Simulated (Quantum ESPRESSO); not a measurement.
## Energy of TaN along an even scaling of the cell

System: TaN (P-6m2, 2 atoms in the cell).
Method: Kohn-Sham DFT of a periodic cell, r2SCAN, SG15 PBE 1.2, no spin polarisation (Quantum ESPRESSO 7.5).

The 7 runs differ only in the geometry, by an even scaling of the cell at fixed fractional positions. The structure derives from an entry of the Crystallography Open Database.

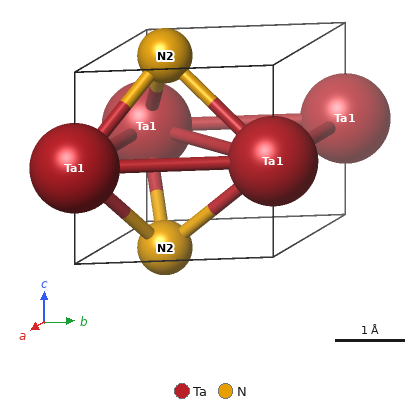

Figure 1. The structure of run 4 (ball-and-stick view of the cell of the calculation, seen slightly off an axis; atoms are numbered from 1 in the order of the input). An atom can appear more than once, as a periodic image.

## Input of run 4
```
&CONTROL
  calculation = 'scf'
  prefix = 'pwscf'
  outdir = './tmp'
  pseudo_dir = './pseudo'
  tstress = .true.
  disk_io = 'nowf'
/
&SYSTEM
  ibrav = 0
  nat = 2
  ntyp = 2
  ecutwfc = 88
  nbnd = 24
  input_dft = 'r2scan'
  occupations = 'smearing'
  smearing = 'fd'
  degauss = 0.00367493
  nosym = .true.
  nr1 = 36
  nr2 = 36
  nr3 = 36
/
&ELECTRONS
  conv_thr = 1d-08
  electron_maxstep = 120
  mixing_beta = 0.5
/
ATOMIC_SPECIES
Ta   180.9479 Ta_ONCV_PBE-1.2.upf
N     14.0070 N_ONCV_PBE-1.2.upf
CELL_PARAMETERS angstrom
   2.9380000000    0.0000000000    0.0000000000
  -1.4690000000    2.5443826363    0.0000000000
   0.0000000000    0.0000000000    2.8830000000
ATOMIC_POSITIONS crystal
Ta     0.0000000000    0.0000000000    0.5000000000
N      0.6666666667    0.3333333333    0.0000000000
K_POINTS automatic
6 6 6 0 0 0
```

Command:
```bash
OMP_NUM_THREADS=1 mpirun -n 2 pw.x -nk 2 -in pw.in > pw.out
```

Run 3 differs from it as follows:
```diff
-   2.9380000000    0.0000000000    0.0000000000
-  -1.4690000000    2.5443826363    0.0000000000
-   0.0000000000    0.0000000000    2.8830000000
+   2.9182812851    0.0000000000    0.0000000000
+  -1.4591406425    2.5273057282    0.0000000000
+   0.0000000000    0.0000000000    2.8636504237
```

## Results, with one run withheld

| run | volume per atom (Å³) | free energy per atom, from the lowest run given (meV) | pressure (GPa) |
| --- | --- | --- | --- |
| 1 | 10.129 | 9.87 | 11.67 |
| 2 | 10.345 | 0.00 | 3.12 |
| 3 | 10.560 | ? | ? |
| 4 | 10.776 | 11.76 | −11.36 |
| 5 | 10.991 | 31.22 | −17.50 |
| 6 | 11.207 | 58.47 | −22.97 |
| 7 | 11.422 | 92.68 | −27.87 |

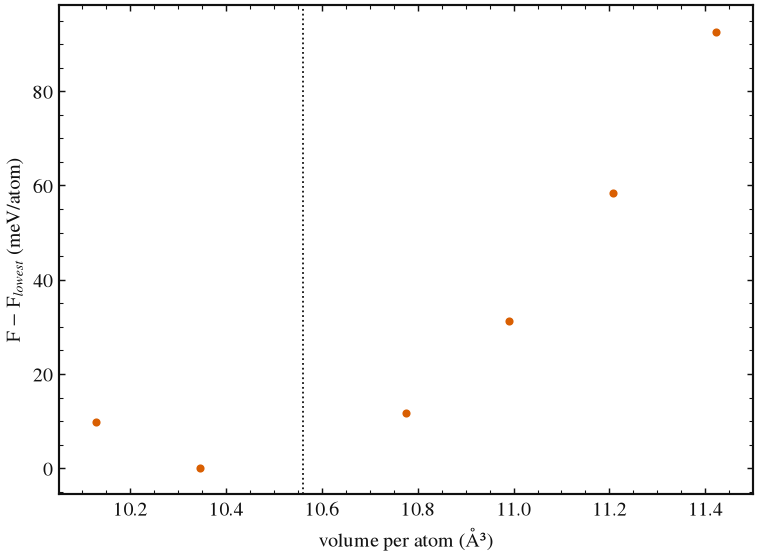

Figure 2. Free energy per atom of the runs given; the dotted line marks run 3.

Fit the runs given and predict run 3.

A cubic polynomial in V^(−2/3) (the Birch–Murnaghan form), fitted to the 6 runs given, misses them by at most 0.04 meV per atom. With x = V^(−2/3) − 0.20473 Å⁻², it reads F = 13.165 − 5884.7 x + 6.163e+05 x² + 5.1375e+05 x³ (meV per atom). At run 3 it gives 1.01 meV per atom, and the run itself gives 1.01. The slope of the fit gives a pressure −dF/dV of −4.49 GPa there, and the run prints −4.53 GPa. The fit has its minimum at 10.430 Å³ per atom, where V d²F/dV² gives 374 GPa. Cell shape and fractional positions are held, so this is the stiffness under even scaling; the relaxed bulk modulus wasn't computed.

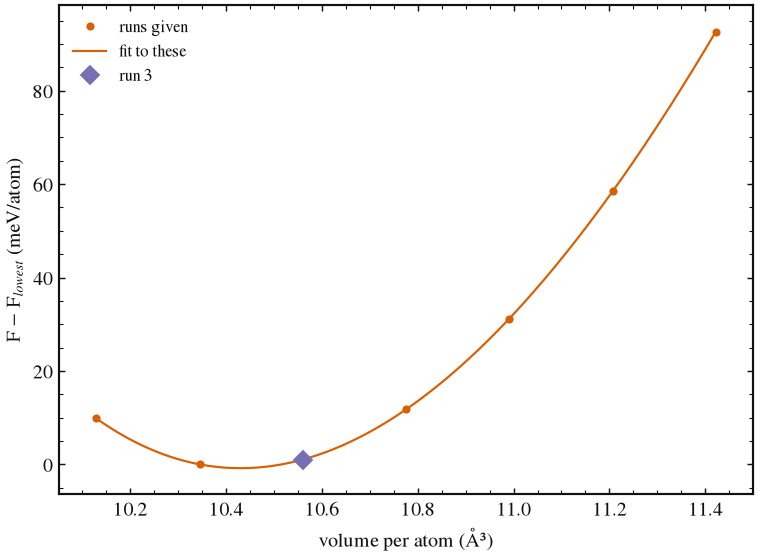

Figure 3. The fit and the withheld run.

## Some lines of the output (run 3)
```
[...]
     total energy              =    -515.40913803 Ry
     total energy              =    -515.39651177 Ry
     total energy              =    -515.49146836 Ry
     total energy              =    -515.49220170 Ry
     total energy              =    -515.49217882 Ry
     total energy              =    -515.49221206 Ry
     total energy              =    -515.49221237 Ry
     total energy              =    -515.49221246 Ry
     total energy              =    -515.49221247 Ry
     the Fermi energy is    29.8927 ev
!    total energy              =    -515.49221247 Ry
     The total energy is F=E-TS. E is the sum of the following terms:
     Computing stress (Cartesian axis) and pressure
          total   stress  (Ry/bohr**3)                   (kbar)     P=      -45.25
```

Notes: Further notes kept with the run: potentials made for another functional. Points of doubt noted for this run: coarse mesh; potentials made for another functional. Spin–orbit coupling is left out, which matters for Ta.

Run times: 7 timed runs behind this (r2SCAN single point; inputs of 2 atoms) needed 44 to 48 s of wall time each (median 46 s), on 2 MPI ranks of AMD EPYC 9R45 (Zen 5). The hosts were shared with other jobs.
